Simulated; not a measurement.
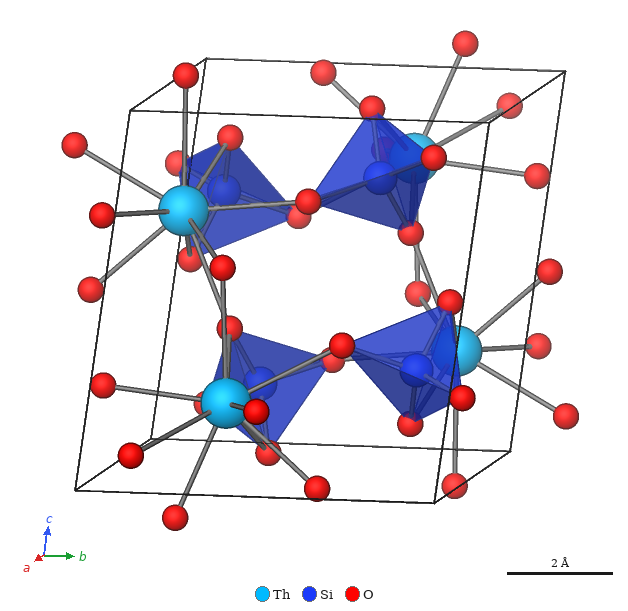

Crystal structure, polyhedral style, seen slightly off an axis. Lines trace the edges of the conventional unit cell. Some atoms of the next cells are drawn as well.

ThSiO$_{4}$, space group P2_1/c (No. 14), a = 6.551 Å, b = 7.023 Å, c = 8.140 Å, α = 90.00°, β = 125.70°, γ = 90.00°. It goes back to a structure as deposited in the Crystallography Open Database. Earlier steps of the study may have refined or changed the cell and positions. The program was used for an electronic-structure calculation on it.

This one geometry was computed with an electronic-structure code (DFT, plane waves, PAW) at four levels of theory: LDA, PBEsol, r2SCAN and PBE with spin-orbit coupling.

Which level gives the highest pressure at this volume, and what does that say about its equilibrium volume?

Answer. Highest: PBE with spin-orbit coupling (-0.1 GPa), which points to the largest equilibrium volume. Lowest, with the smallest volume: LDA (-9.7 GPa). Levels within 0.5 GPa of each other can't be told apart.

How does the band gap change with the level of theory?

Answer. PBE with spin-orbit coupling: a gap of 4.67 eV on the k-mesh; LDA: a gap of 4.68 eV on the k-mesh; PBEsol: a gap of 4.69 eV on the k-mesh; r2SCAN: a gap of 5.31 eV on the k-mesh.

Collect the results in a table.

Answer.
| level | cutoff (eV) | k-mesh of the run's cell | gap (eV) | pressure (GPa) |
| --- | --- | --- | --- | --- |
| LDA | 420 | 4×4×4 | 4.68 | -9.7 |
| PBEsol | 420 | 4×4×4 | 4.69 | -5.2 |
| r2SCAN | 500 | 4×4×4 | 5.31 | -3.9 |
| PBE with spin-orbit coupling | 420 | 4×4×4 | 4.67 | -0.1 |

Gaps are taken on the k-mesh, the band path or extra points of each run.

Wall times with 24 atoms in the input: LDA single point, 25 s; PBEsol single point, 26 s; r2SCAN single point, 53 s; PBE single point with spin-orbit coupling, 5.5 min. They ran on 8 threads of Arm Neoverse N1. Launch command: `dft run input.yaml --threads 8 --pin off --max-ram 14336MiB --backend cpu --events-out ev --progress --plain --runs-dir out`. This isn't a like-for-like benchmark. The hosts were shared, so the times are rough. The program was a development build.
